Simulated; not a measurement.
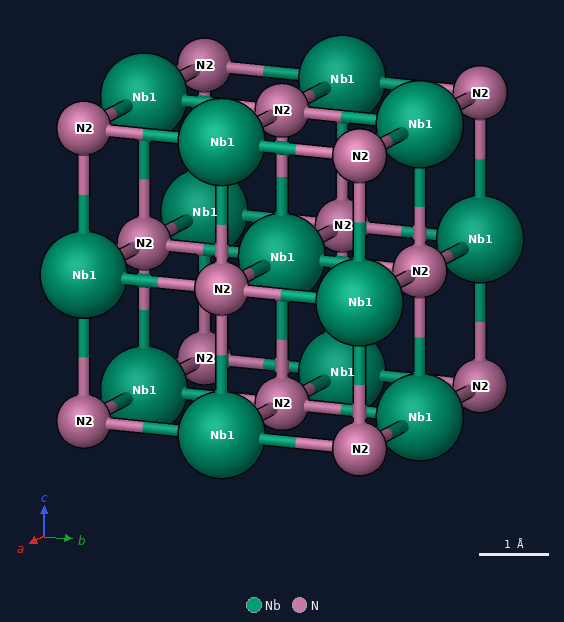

**Figure 1.** The structure (ball-and-stick view of the cell 4 times as large as that of the calculation, set on its symmetry axes, seen slightly off an axis; atoms are numbered from 1 in the order of the input).

## Two runs on NbN

System: NbN (Fm-3m, 2 atoms in the cell).
Method of the first run: DFT PBE, scalar-relativistic, plane waves, PAW, no spin polarisation.

The structure derives from an entry of the Crystallography Open Database. Text and figures count atoms from 1; the logs count them from 0 in places.

## The input, the first run
```yaml
crystal:
  lattice:
    - [0.0, 2.1945, 2.1945]
    - [2.1945, 0.0, 2.1945]
    - [2.1945, 2.1945, 0.0]
  atoms:
    - { symbol: Nb, position: [0.5, 0.5, 0.5] }
    - { symbol: "N", position: [0.0, 0.0, 0.0] }
basis:
  ecutwfc: 420
kpoints:
  mp_grid: { grid: [20, 20, 20] }
hamiltonian:
  xc: pbe
scf:
  occupations: { method: gaussian, width: 0.15 }
output:
  forces: true
  stress: true
  eigenvalues: true
```

Hardware: 1 thread of an x86-64 CPU, shared host.

## Output, shortened to warnings, some set-up lines, iterations and results (the first run)
```
Basis set: ecut = 420 eV, 411 PW (Γ), exchange–correlation on 48×48×48 points (8 copies of the dense FFT grid, shifted against one another)
Symmetry: 48 space group operations
k-points: 256 of 8000
Initial density: superposition of atomic densities (neutral atoms: chi_scale 0, normalization atom), corrected by the library's trained network
[...]
SCF iter   1: F=—  HF=-4938.206182 eV  |F-HF|=—  |Δ(HF+E_count)|=         —  Δρ=2.09e-3  dr2=4.37e-4  ethr=1.77e-3  ⟨swp⟩=5.1  Hψ=38170  notcnv=0  defer=18
SCF iter   2: F=—  HF=-4938.206299 eV  |F-HF|=—  |Δ(HF+E_count)|=   1.17e-4  Δρ=1.23e-3  dr2=1.70e-4  ethr=2.43e-6  ⟨swp⟩=2.6  Hψ=8255  notcnv=0  defer=18
SCF iter   3: F=—  HF=-4938.206380 eV  |F-HF|=—  |Δ(HF+E_count)|=   8.13e-5  Δρ=1.87e-4  dr2=5.92e-6  ethr=9.42e-7  ⟨swp⟩=2.5  Hψ=4702  notcnv=0  defer=18
SCF iter   4: F=—  HF=-4938.206376 eV  |F-HF|=—  |Δ(HF+E_count)|=   4.41e-6  Δρ=4.65e-5  dr2=1.59e-7  ethr=3.29e-8  ⟨swp⟩=2.0  Hψ=4705  notcnv=0  defer=18
SCF iter   5: F=-4938.206376 eV  HF=-4938.206376 eV  |F-HF|=7.03e-9  |Δ(HF+E_count)|=   2.64e-7  Δρ=8.39e-6  dr2=8.93e-9  ethr=8.84e-10  ⟨swp⟩=2.4  Hψ=5739  notcnv=0  defer=18
SCF iter   6: F=-4938.206376 eV  HF=-4938.206376 eV  |F-HF|=2.78e-10  |Δ(HF+E_count)|=   2.74e-9  Δρ=2.08e-6  dr2=4.33e-10  ethr=4.96e-11  ⟨swp⟩=4.5  Hψ=16834  notcnv=0
SCF 1 converged in 6 iterations: F = -4938.206376 eV  dr2 = 4.33e-10
SCF converged after 6 iterations
Free energy (F): -4938.206376 eV
Harris-Foulkes:  -4938.206376 eV  (|F-HF|=2.78e-10)
Internal energy: -4938.195761 eV  (E = F + TS)
E sigma→0 (E₀):  -4938.201069 eV
Entropy (-TS):   -0.010615 eV (-5.307 meV/atom)
Fermi energy:    20.654710 eV
--- Per-component energies (eV) ---
  E_band       = -8.776548
  E_kinetic    = 529.305067
  E_local      = -720.292269  (includes V_loc(G=0)·N_el)
  E_nonlocal   = 163.818748
  E_hartree    = 218.070913
  E_xc         = -237.481506
  E_vxc        = -291.951091  (∫ρ·V_xc dr)
  E_paw        = -3200.128424  (= ΣΔE_a)
  E_vpaw       = -125.799158  (= ΣTr[D̂ρ^β])
  E_aug_tail   = 0.000100  (compensation charges beyond the density's cutoff)
  E_ewald      = -1691.488391
  E_smearing   = -0.010615  (= −TS)
  E_closure    = 0.000000  (closes the sum)
  Σ components = -4938.206376   (vs F -4938.206376, Δ=0.00e0)
--- Forces (eV/Å), atoms counted from 1 ---
  atom   1  Nb     0.00000000    -0.00000000     0.00000000
  atom   2  N     -0.00000000     0.00000000    -0.00000000
  max |Σ_I F_I| component: 4.70e-29 eV/Å
--- Stress (GPa, compression-positive) ---
        7.121087      -0.000000       0.000000
       -0.000000       7.121087      -0.000000
       -0.000000       0.000000       7.121087
  P = ⅓ Tr σ = 7.1211 GPa (71.211 kbar)
```

For the second run the input was changed thus:
```diff
-  mp_grid: { grid: [20, 20, 20] }
+  mp_grid: { grid: [18, 18, 18] }
```

How does the second run compare with the first run?

The free energy of the second run is 0.18 meV per atom lower, which measures how much it depends on this numerical setting. The number of SCF iterations is the same. The irreducible k-points go from 256 to 195.

## Output, shortened to warnings, some set-up lines, iterations and results (the second run)
```
Basis set: ecut = 420 eV, 411 PW (Γ), exchange–correlation on 48×48×48 points (8 copies of the dense FFT grid, shifted against one another)
Symmetry: 48 space group operations
k-points: 195 of 5832
Initial density: superposition of atomic densities (neutral atoms: chi_scale 0, normalization atom), corrected by the library's trained network
[...]
SCF iter   1: F=—  HF=-4938.206521 eV  |F-HF|=—  |Δ(HF+E_count)|=         —  Δρ=2.11e-3  dr2=4.49e-4  ethr=1.77e-3  ⟨swp⟩=5.1  Hψ=28984  notcnv=0  defer=11
SCF iter   2: F=—  HF=-4938.206660 eV  |F-HF|=—  |Δ(HF+E_count)|=   1.39e-4  Δρ=1.23e-3  dr2=1.69e-4  ethr=2.49e-6  ⟨swp⟩=2.6  Hψ=6321  notcnv=0  defer=11
SCF iter   3: F=—  HF=-4938.206743 eV  |F-HF|=—  |Δ(HF+E_count)|=   8.25e-5  Δρ=2.03e-4  dr2=7.41e-6  ethr=9.38e-7  ⟨swp⟩=2.5  Hψ=3544  notcnv=0  defer=11
SCF iter   4: F=—  HF=-4938.206739 eV  |F-HF|=—  |Δ(HF+E_count)|=   3.70e-6  Δρ=5.46e-5  dr2=2.89e-7  ethr=4.12e-8  ⟨swp⟩=1.9  Hψ=3437  notcnv=0  defer=11
SCF iter   5: F=-4938.206739 eV  HF=-4938.206739 eV  |F-HF|=1.03e-8  |Δ(HF+E_count)|=   2.84e-7  Δρ=9.68e-6  dr2=1.28e-8  ethr=1.60e-9  ⟨swp⟩=2.6  Hψ=4442  notcnv=0  defer=11
SCF iter   6: F=-4938.206739 eV  HF=-4938.206739 eV  |F-HF|=5.12e-10  |Δ(HF+E_count)|=   3.85e-9  Δρ=2.60e-6  dr2=7.34e-10  ethr=7.13e-11  ⟨swp⟩=4.6  Hψ=12835  notcnv=0
SCF 1 converged in 6 iterations: F = -4938.206739 eV  dr2 = 7.34e-10
SCF converged after 6 iterations
Free energy (F): -4938.206739 eV
Harris-Foulkes:  -4938.206739 eV  (|F-HF|=5.12e-10)
Internal energy: -4938.196351 eV  (E = F + TS)
E sigma→0 (E₀):  -4938.201545 eV
Entropy (-TS):   -0.010388 eV (-5.194 meV/atom)
Fermi energy:    20.678031 eV
--- Per-component energies (eV) ---
  E_band       = -8.773117
  E_kinetic    = 529.306755
  E_local      = -720.297328  (includes V_loc(G=0)·N_el)
  E_nonlocal   = 163.817709
  E_hartree    = 218.074659
  E_xc         = -237.480910
  E_vxc        = -291.950381  (∫ρ·V_xc dr)
  E_paw        = -3200.128946  (= ΣΔE_a)
  E_vpaw       = -125.799419  (= ΣTr[D̂ρ^β])
  E_aug_tail   = 0.000100  (compensation charges beyond the density's cutoff)
  E_ewald      = -1691.488391
  E_smearing   = -0.010388  (= −TS)
  E_closure    = 0.000000  (closes the sum)
  Σ components = -4938.206739   (vs F -4938.206739, Δ=0.00e0)
--- Forces (eV/Å), atoms counted from 1 ---
  atom   1  Nb     0.00000000    -0.00000000     0.00000000
  atom   2  N     -0.00000000     0.00000000     0.00000000
  max |Σ_I F_I| component: 4.17e-29 eV/Å
--- Stress (GPa, compression-positive) ---
        7.100917      -0.000000      -0.000000
        0.000000       7.100917      -0.000000
       -0.000000       0.000000       7.100917
  P = ⅓ Tr σ = 7.1009 GPa (71.009 kbar)
```

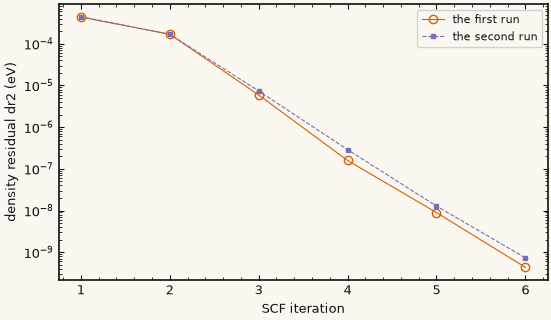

**Figure 2.** Convergence of the two runs: density residual dr2 against the SCF iteration. The first run takes 6 iterations in all, and the second run takes 6.

## The two runs side by side

```tsv
quantity	the first run	the second run
outcome	converged	converged
free energy per atom (eV)	−2469.1032	−2469.1034
energy per atom, smearing taken to zero (eV)	−2469.1005	−2469.1008
gap on the mesh (eV)	0.00	0.00
pressure (GPa)	7.12	7.10
largest force (eV/Å)	0.000	0.000
SCF iterations	6	6
irreducible k-points	256	195
plane waves at Γ	411	411
wall time (shared host)	8.7 s	6.1 s
```

For both runs: The cell is under a pressure of 7.1 GPa at this level, so it is not at its volume of zero pressure.
